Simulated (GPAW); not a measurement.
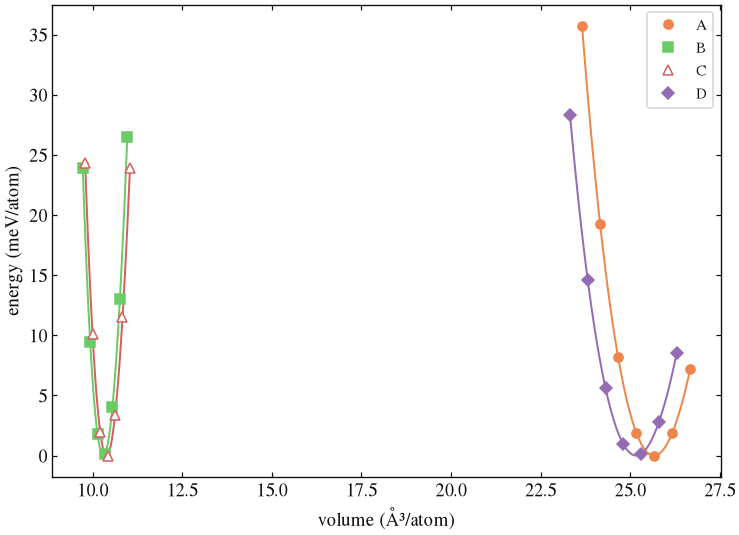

The plot gives the computed energy against volume, with one curve for each compound, for AlN, CdS, InP and SiC (all in space group F-43m (No. 216)). The labels are replaced by letters.

How it was computed, with GPAW 26.7.0: PAW DFT in plane waves, on a grid or in atomic orbitals, no spin polarisation; energies at scaled volumes of the given cell, shape and fractions fixed, counted from the fit's minimum, third-order Birch-Murnaghan fit. Level: BLYP with D3(BJ).

```
       setting                                                value
   occupations                                          Fermi–Dirac
smearing width                                              0.05 eV
    potentials  PAW data sets made by gpaw setup for the functional
```

Which letter stands for which compound?

Answer. A: InP; B: SiC; C: AlN; D: CdS.

Timing: 4 timed runs behind this (BLYP+D3(BJ) equation of state; inputs of 2 atoms) took 50 to 80 s of wall time each, on one thread of Arm Neoverse V1 or Intel Xeon Platinum 8581C (Emerald Rapids). The hosts were shared with other jobs.
